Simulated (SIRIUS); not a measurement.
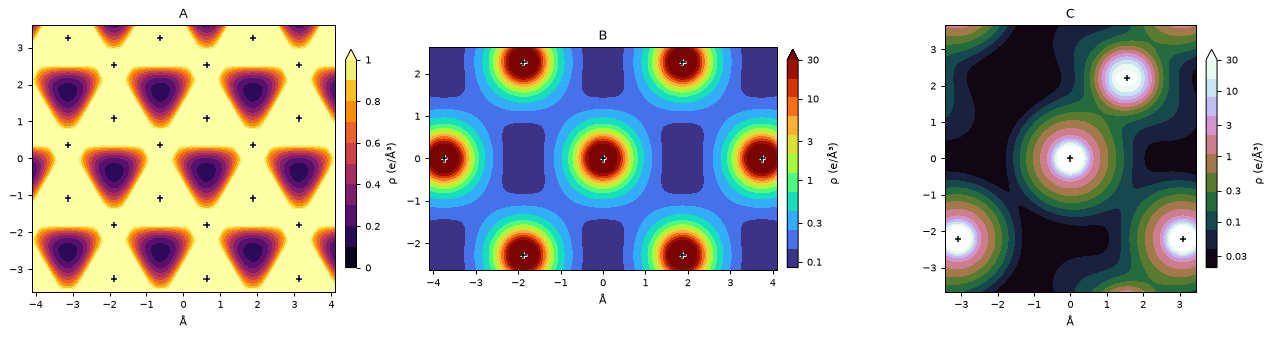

The total electron density of 3 systems, each on a plane through atoms (crosses mark nuclei in the plane).

These are results of SIRIUS, Kohn-Sham DFT of a periodic cell, PBE, all-electron FP-LAPW, not measurements.

System 1: MnBr₂, the (110) plane of the conventional cell. Space group P-3m1; spin-polarised.

```
Br Mn
1.0
     3.82000    0.00000    0.00000
    -1.91000    3.30822    0.00000
     0.00000    0.00000    6.19000
Br Mn
2 1
Direct
  0.66667 0.33333 0.75000
  0.33333 0.66667 0.25000
  0.00000 0.00000 0.00000
```

System 2: BN, the (001) plane of the conventional cell. Space group R3m; a structure from a database of computed crystals, not necessarily the ambient phase.

```
N B
1.0
     2.50224    0.00000    0.00000
    -1.25112    2.16701    0.00000
     0.00000    0.00000   10.11880
N B
3 3
Direct
  0.66667 0.33333 0.00057
  0.33333 0.66667 0.33390
  0.00000 0.00000 0.66724
  0.00000 0.00000 0.00033
  0.66667 0.33333 0.33366
  0.33333 0.66667 0.66700
```

System 3: Ge, the (110) plane of the conventional cell. Space group I4/mmm; a generated structure, not necessarily the stable one.

```cif
data_structure
_symmetry_space_group_name_H-M 'P 1'
_symmetry_Int_Tables_number 1
_cell_length_a 3.2168
_cell_length_b 3.2168
_cell_length_c 3.7464
_cell_angle_alpha 90.000
_cell_angle_beta 90.000
_cell_angle_gamma 90.000
_cell_volume 38.77
loop_
_atom_site_label
_atom_site_type_symbol
_atom_site_fract_x
_atom_site_fract_y
_atom_site_fract_z
_atom_site_occupancy
Ge1 Ge 0.00000 0.00000 0.50000 1
Ge2 Ge 0.50000 0.50000 0.00000 1
```

### Match each panel to its system.

Panel A is system 2, BN: the plane holds N and B. B–N (1.44 Å): ρ is about 1.8 e/Å³ halfway. Panel B is system 3, Ge: the plane holds Ge. Ge–Ge (2.95 Å): ρ at the midpoint is about 0.2 e/Å³. Panel C is system 1, MnBr₂: the plane holds Br and Mn. Mn–Br (2.69 Å): ρ is about 0.31 e/Å³ halfway, with its minimum of 0.28 e/Å³ about 1.2 Å from Mn.

Time and hardware: 3 timed runs behind this (PBE single point) took 29 s to 4.1 min of wall time each, on 1 to 2 threads of Arm Neoverse V1. The hosts were shared with other jobs.
